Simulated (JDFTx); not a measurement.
**Geometry relaxation, with input and output: SnAs (part 1 of 2)**

SnAs (Fm-3m, 2 atoms in the cell), computed with Kohn-Sham DFT of a periodic cell, r2SCAN, SG15-PBE-1.2, no spin polarisation (JDFTx 1.7.0 (patched build)).

The structure derives from an entry of the Crystallography Open Database.

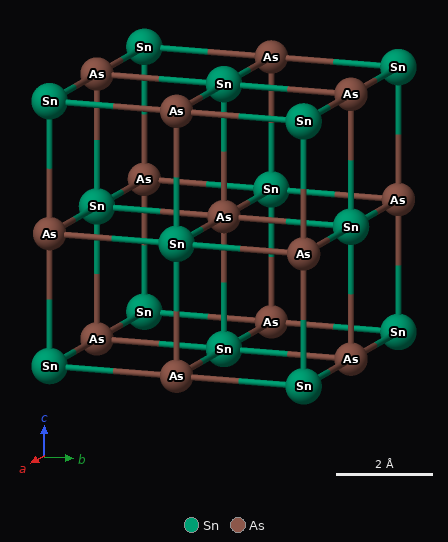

The structure as given in the input (ball-and-stick view of the cell 4 times as large as that of the calculation, set on its symmetry axes, seen slightly off an axis). An atom can appear more than once, as a periodic image.

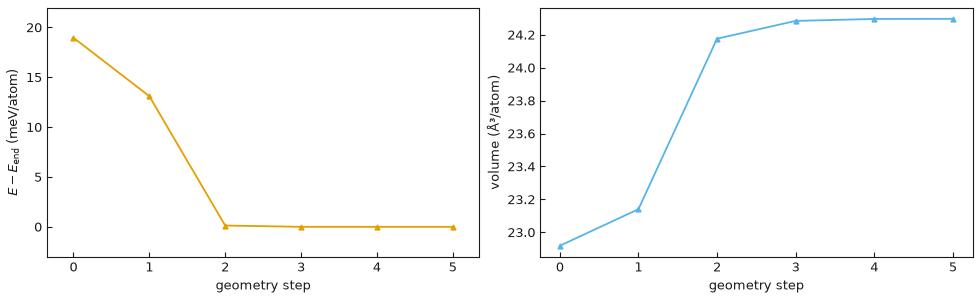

Progress of the relaxation, step by step (steps are counted from 0).

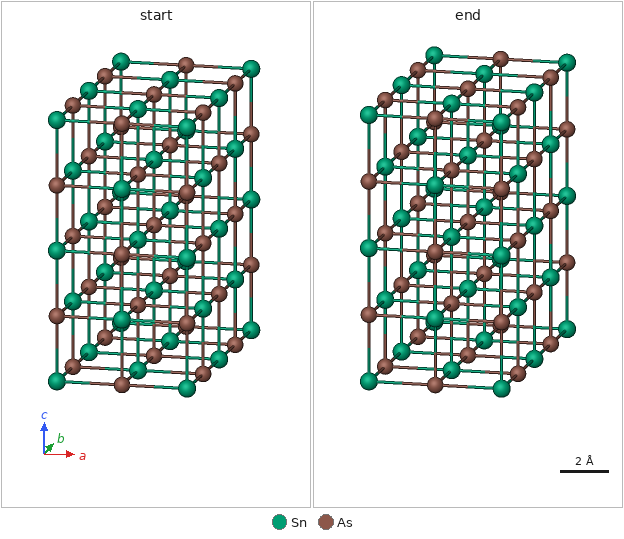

Before (left) and after (right) the relaxation, at one scale (ball-and-stick view of the cell 4 times as large as that of the calculation, set on its symmetry axes, repeated 1 × 2 × 2, seen slightly off an axis). No atom moves by more than 0.005 Å relative to the cell. The drawn cell changes as follows: a = b = c 5.681 → 5.793 Å (+2.0 %); the volume changes by +6.0 %. Distances before and after: Sn1–As2 2.841 → 2.896 Å. The space group stays Fm-3m (No. 225). Over 5 geometry steps the energy falls by 19.0 meV per atom. All forces vanish by symmetry, so only the cell relaxes. (Atoms are counted from 1 in the order of the input.)

These pictures come from the run below.

**The input**
```
include SnAs.lattice
coords-type Lattice
include SnAs.ionpos

ion-species pseudo/Sn.upf
ion-species pseudo/As.upf
elec-cutoff 40 320
elec-ex-corr mgga-x-r2scan mgga-c-r2scan
kpoint-folding 3 3 3
elec-smearing Fermi 0.0018374661
elec-n-bands 15
electronic-SCF nIterations 100 energyDiffThreshold 1e-09
electronic-minimize nIterations 30 energyDiffThreshold 1e-7
forces-output-coords Cartesian
lattice-minimize nIterations 40 energyDiffThreshold 1e-6

dump-name run.$VAR
dump End Ecomponents EigStats BandEigs Kpoints Forces Stress ElecDensity KEdensity
```

**File SnAs.lattice**
```
lattice \
    0.0000000000     5.3677670570     5.3677670570 \
    5.3677670570     0.0000000000     5.3677670570 \
    5.3677670570     5.3677670570     0.0000000000
```

**File SnAs.ionpos**
```
ion Sn     0.0000000000     0.0000000000     0.0000000000 1
ion As     0.5000000000     0.5000000000     0.5000000000 1
```

Launched with:
```bash
jdftx -c 1 -i SnAs.in -o SnAs.out
```

**Output**
```
*************** JDFTx 1.7.0 (patched build) ***************

Input parsed successfully to the following command list (including defaults):
[... the input with its defaults ...]

---------- Setting up symmetries ----------

Found 48 point-group symmetries of the bravais lattice
Found 48 space-group symmetries with basis
Applied RMS atom displacement 0 bohrs to make symmetries exact.

---------- Initializing the Grid ----------
R =
[            0      5.36777      5.36777  ]
[      5.36777            0      5.36777  ]
[      5.36777      5.36777            0  ]
unit cell volume = 309.322
G =
[   -0.58527    0.58527    0.58527  ]
[    0.58527   -0.58527    0.58527  ]
[    0.58527    0.58527   -0.58527  ]
Minimum fftbox size, Smin = [  64  64  64  ]
Chosen fftbox size, S = [  64  64  64  ]

---------- Initializing tighter grid for wavefunction operations ----------
R =
[            0      5.36777      5.36777  ]
[      5.36777            0      5.36777  ]
[      5.36777      5.36777            0  ]
unit cell volume = 309.322
G =
[   -0.58527    0.58527    0.58527  ]
[    0.58527   -0.58527    0.58527  ]
[    0.58527    0.58527   -0.58527  ]
Minimum fftbox size, Smin = [  44  44  44  ]
Chosen fftbox size, S = [  48  48  48  ]

---------- Exchange Correlation functional ----------
Initialized LibXC exchange functional 'Re-regularized SCAN exchange by Furness et al'
Initialized LibXC correlation functional 'Re-regularized SCAN correlation by Furness et al'

---------- Setting up pseudopotentials ----------
Width of ionic core gaussian charges (only for fluid interactions / plotting) set to 0

Reading pseudopotential file 'pseudo/Sn.upf':
  'Sn' pseudopotential, 'PBE' functional
  Generated using ONCVPSP code by D. R. Hamann
  14 valence electrons, 0 orbitals, 6 projectors, 602 radial grid points, with lMax = 2
  Core radius for overlap checks: 2.76 bohrs.

Reading pseudopotential file 'pseudo/As.upf':
  'As' pseudopotential, 'PBE' functional
  Generated using ONCVPSP code by D. R. Hamann
  5 valence electrons, 0 orbitals, 6 projectors, 602 radial grid points, with lMax = 2
  Core radius for overlap checks: 2.53 bohrs.

Initialized 2 species with 2 total atoms.

Folded 1 k-points by 3x3x3 to 27 k-points.

---------- Setting up k-points, bands, fillings ----------
Reduced to 4 k-points under symmetry.
Computing the number of bands and number of electrons
Calculating initial fillings.
nElectrons:  19.000000   nBands: 15   nStates: 4

----- Setting up reduced wavefunction bases (one per k-point) -----
average nbasis = 3747.741 , ideal nbasis = 3737.618

---------- Setting up ewald sum ----------
Optimum gaussian width for ewald sums = 2.437947 bohr.
Real space sum over 1331 unit cells with max indices [  5  5  5  ]
Reciprocal space sum over 2197 terms with max indices [  6  6  6  ]

---------- Allocating electronic variables ----------
Initializing wave functions:  (No orbitals for LCAO)  bandwidth-limited random numbers

--------- Lattice Minimization ---------

Setting the auxilliary hamiltonian equal to the subspace hamiltonian.

-------- Electronic minimization -----------
Will mix electronic and kinetic density at each iteration.
	FillingsUpdate:  mu: +0.842942979  nElectrons: 19.000000
	FillingsUpdate:  mu: +0.274032299  nElectrons: 19.000000
SCF: Cycle:  0   F: -56.347232719497228   dF: -1.314e+01   |Residual|: 4.527e+00   |deigs|: 1.245e+00
	FillingsUpdate:  mu: +0.140592586  nElectrons: 19.000000
SCF: Cycle:  1   F: -61.113524898134941   dF: -4.766e+00   |Residual|: 5.684e+00   |deigs|: 3.349e-01
	FillingsUpdate:  mu: +0.162224138  nElectrons: 19.000000
SCF: Cycle:  2   F: -57.593214985388784   dF: +3.520e+00   |Residual|: 8.613e+00   |deigs|: 2.914e-01
	FillingsUpdate:  mu: +0.456676973  nElectrons: 19.000000
SCF: Cycle:  3   F: -64.864877664372429   dF: -7.272e+00   |Residual|: 1.327e+00   |deigs|: 1.285e+00
	FillingsUpdate:  mu: +0.356426941  nElectrons: 19.000000
SCF: Cycle:  4   F: -66.107990997929775   dF: -1.243e+00   |Residual|: 1.872e+00   |deigs|: 2.519e-01
	FillingsUpdate:  mu: +0.379708012  nElectrons: 19.000000
SCF: Cycle:  5   F: -65.889831914740270   dF: +2.182e-01   |Residual|: 1.579e+00   |deigs|: 1.866e-01
	FillingsUpdate:  mu: +0.371665743  nElectrons: 19.000000
SCF: Cycle:  6   F: -66.291479918403539   dF: -4.016e-01   |Residual|: 9.468e-01   |deigs|: 1.476e-01
	FillingsUpdate:  mu: +0.367290236  nElectrons: 19.000000
SCF: Cycle:  7   F: -66.243676344051011   dF: +4.780e-02   |Residual|: 2.105e-01   |deigs|: 5.526e-02
	FillingsUpdate:  mu: +0.374727111  nElectrons: 19.000000
SCF: Cycle:  8   F: -66.296407930455203   dF: -5.273e-02   |Residual|: 3.741e-02   |deigs|: 5.356e-02
	FillingsUpdate:  mu: +0.372620024  nElectrons: 19.000000
SCF: Cycle:  9   F: -66.296124875870063   dF: +2.831e-04   |Residual|: 6.196e-02   |deigs|: 6.296e-03
	FillingsUpdate:  mu: +0.370637467  nElectrons: 19.000000
SCF: Cycle: 10   F: -66.296869825165714   dF: -7.449e-04   |Residual|: 7.014e-03   |deigs|: 8.727e-03
	FillingsUpdate:  mu: +0.370766982  nElectrons: 19.000000
SCF: Cycle: 11   F: -66.296877247425883   dF: -7.422e-06   |Residual|: 3.198e-03   |deigs|: 1.130e-03
	FillingsUpdate:  mu: +0.370748120  nElectrons: 19.000000
SCF: Cycle: 12   F: -66.296877157613793   dF: +8.981e-08   |Residual|: 6.028e-04   |deigs|: 2.135e-04
	FillingsUpdate:  mu: +0.370662029  nElectrons: 19.000000
SCF: Cycle: 13   F: -66.296877615270276   dF: -4.577e-07   |Residual|: 3.680e-04   |deigs|: 2.035e-04
	FillingsUpdate:  mu: +0.370670894  nElectrons: 19.000000
SCF: Cycle: 14   F: -66.296877636893669   dF: -2.162e-08   |Residual|: 2.355e-04   |deigs|: 3.106e-05
	FillingsUpdate:  mu: +0.370677823  nElectrons: 19.000000
SCF: Cycle: 15   F: -66.296877643898782   dF: -7.005e-09   |Residual|: 9.699e-05   |deigs|: 2.756e-05
	FillingsUpdate:  mu: +0.370675263  nElectrons: 19.000000
SCF: Cycle: 16   F: -66.296877644979347   dF: -1.081e-09   |Residual|: 2.022e-05   |deigs|: 1.001e-05
	FillingsUpdate:  mu: +0.370675276  nElectrons: 19.000000
SCF: Cycle: 17   F: -66.296877645058061   dF: -7.871e-11   |Residual|: 7.934e-06   |deigs|: 1.437e-06
	FillingsUpdate:  mu: +0.370676075  nElectrons: 19.000000
SCF: Cycle: 18   F: -66.296877645091655   dF: -3.359e-11   |Residual|: 7.285e-06   |deigs|: 2.076e-06
SCF: Converged (|Delta E|<1.000000e-09 for 2 iters).

Setting wave functions to eigenvectors of Hamiltonian
# Lattice vectors:
R =
[            0      5.36777      5.36777  ]
[      5.36777            0      5.36777  ]
[      5.36777      5.36777            0  ]
unit cell volume = 309.322

# Strain tensor in Cartesian coordinates:
[            0            0            0  ]
[            0            0            0  ]
[            0            0            0  ]

# Stress tensor in Cartesian coordinates [Eh/a0^3]:
[ -0.000158452            0            0  ]
[            0 -0.000158452            0  ]
[            0            0 -0.000158452  ]

# Ionic positions in lattice coordinates:
ion Sn   0.000000000000000   0.000000000000000   0.000000000000000 1
ion As   0.500000000000000   0.500000000000000   0.500000000000000 1

# Forces in Cartesian coordinates:
force Sn   0.000000000000000   0.000000000000000   0.000000000000000 1
force As  -0.000000000000000   0.000000000000000  -0.000000000000000 1

# Energy components:
   Eewald =      -54.2971178647494241
       EH =       13.1265629143453531
     Eloc =      -36.6548632835195676
      Enl =      -13.2546377783979761
      Exc =       -8.6162601306670865
       KE =       33.4008577631616461
-------------------------------------
     Etot =      -66.2954583798270676
       TS =        0.0014192652645809
-------------------------------------
        F =      -66.2968776450916550

LatticeMinimize: Iter:   0  F: -66.296877645091655  |grad|_K:  1.255e-02

-------- Electronic minimization -----------
Will mix electronic and kinetic density at each iteration.
	FillingsUpdate:  mu: +0.370676075  nElectrons: 19.000000
	FillingsUpdate:  mu: +0.368761504  nElectrons: 19.000000
SCF: Cycle:  0   F: -66.297006180977178   dF: -1.096e-04   |Residual|: 3.425e-02   |deigs|: 1.180e-05
	FillingsUpdate:  mu: +0.368784010  nElectrons: 19.000000
SCF: Cycle:  1   F: -66.297022530195846   dF: -1.635e-05   |Residual|: 1.802e-02   |deigs|: 1.145e-03
	FillingsUpdate:  mu: +0.368875918  nElectrons: 19.000000
SCF: Cycle:  2   F: -66.297029524031032   dF: -6.994e-06   |Residual|: 3.883e-03   |deigs|: 1.151e-03
	FillingsUpdate:  mu: +0.368920873  nElectrons: 19.000000
SCF: Cycle:  3   F: -66.297030157395113   dF: -6.334e-07   |Residual|: 3.597e-03   |deigs|: 5.062e-04
	FillingsUpdate:  mu: +0.368942525  nElectrons: 19.000000
SCF: Cycle:  4   F: -66.297030472019031   dF: -3.146e-07   |Residual|: 3.452e-04   |deigs|: 2.386e-04
	FillingsUpdate:  mu: +0.368932244  nElectrons: 19.000000
SCF: Cycle:  5   F: -66.297030486603830   dF: -1.458e-08   |Residual|: 4.578e-04   |deigs|: 3.423e-05
	FillingsUpdate:  mu: +0.368928285  nElectrons: 19.000000
SCF: Cycle:  6   F: -66.297030494543407   dF: -7.940e-09   |Residual|: 8.629e-05   |deigs|: 3.081e-05
	FillingsUpdate:  mu: +0.368929323  nElectrons: 19.000000
SCF: Cycle:  7   F: -66.297030495583712   dF: -1.040e-09   |Residual|: 4.154e-05   |deigs|: 1.005e-05
	FillingsUpdate:  mu: +0.368929711  nElectrons: 19.000000
SCF: Cycle:  8   F: -66.297030495686215   dF: -1.025e-10   |Residual|: 4.598e-06   |deigs|: 4.659e-06
	FillingsUpdate:  mu: +0.368929636  nElectrons: 19.000000
SCF: Cycle:  9   F: -66.297030495689498   dF: -3.283e-12   |Residual|: 9.627e-06   |deigs|: 4.335e-06
SCF: Converged (|Delta E|<1.000000e-09 for 2 iters).

Setting wave functions to eigenvectors of Hamiltonian
LatticeMinimize: 	Wolfe criterion not satisfied: alpha: 1  (E-E0)/|gdotd0|: -0.970074  gdotd/gdotd0: 0.940776 (taking cubic step)

-------- Electronic minimization -----------
Will mix electronic and kinetic density at each iteration.
	FillingsUpdate:  mu: +0.368929636  nElectrons: 19.000000
	FillingsUpdate:  mu: +0.365118240  nElectrons: 19.000000
SCF: Cycle:  0   F: -66.297211443715852   dF: -4.379e-04   |Residual|: 6.824e-02   |deigs|: 4.128e-05
	FillingsUpdate:  mu: +0.365163693  nElectrons: 19.000000
SCF: Cycle:  1   F: -66.297276365679181   dF: -6.492e-05   |Residual|: 3.602e-02   |deigs|: 2.291e-03
	FillingsUpdate:  mu: +0.365350012  nElectrons: 19.000000
SCF: Cycle:  2   F: -66.297305876206892   dF: -2.951e-05   |Residual|: 8.523e-03   |deigs|: 2.314e-03
	FillingsUpdate:  mu: +0.365434354  nElectrons: 19.000000
SCF: Cycle:  3   F: -66.297306926844882   dF: -1.051e-06   |Residual|: 7.469e-03   |deigs|: 9.786e-04
	FillingsUpdate:  mu: +0.365483677  nElectrons: 19.000000
SCF: Cycle:  4   F: -66.297308204430166   dF: -1.278e-06   |Residual|: 8.855e-04   |deigs|: 4.456e-04
	FillingsUpdate:  mu: +0.365456161  nElectrons: 19.000000
SCF: Cycle:  5   F: -66.297308278449620   dF: -7.402e-08   |Residual|: 2.490e-04   |deigs|: 1.981e-05
	FillingsUpdate:  mu: +0.365451659  nElectrons: 19.000000
SCF: Cycle:  6   F: -66.297308291245173   dF: -1.280e-08   |Residual|: 4.430e-05   |deigs|: 1.818e-05
	FillingsUpdate:  mu: +0.365456174  nElectrons: 19.000000
SCF: Cycle:  7   F: -66.297308292557616   dF: -1.312e-09   |Residual|: 1.716e-04   |deigs|: 1.329e-05
	FillingsUpdate:  mu: +0.365455903  nElectrons: 19.000000
SCF: Cycle:  8   F: -66.297308293179285   dF: -6.217e-10   |Residual|: 4.124e-05   |deigs|: 1.841e-05
	FillingsUpdate:  mu: +0.365455998  nElectrons: 19.000000
SCF: Cycle:  9   F: -66.297308293212382   dF: -3.310e-11   |Residual|: 1.574e-05   |deigs|: 1.691e-05
SCF: Converged (|Delta E|<1.000000e-09 for 2 iters).

Setting wave functions to eigenvectors of Hamiltonian
# Lattice vectors:
R =
[            0      5.38504      5.38504  ]
[      5.38504            0      5.38504  ]
[      5.38504      5.38504            0  ]
unit cell volume = 312.317

# Strain tensor in Cartesian coordinates:
[    0.0032171            0            0  ]
[            0    0.0032171            0  ]
[            0            0    0.0032171  ]

# Stress tensor in Cartesian coordinates [Eh/a0^3]:
[ -0.000129273            0            0  ]
[            0 -0.000129273            0  ]
[            0            0 -0.000129273  ]

# Ionic positions in lattice coordinates:
ion Sn   0.000000000000000   0.000000000000000  -0.000000000000000 1
ion As   0.500000000000000   0.500000000000000   0.500000000000000 1

# Forces in Cartesian coordinates:
force Sn  -0.000000000000000   0.000000000000000  -0.000000000000000 1
force As   0.000000000000000  -0.000000000000000  -0.000000000000000 1
```
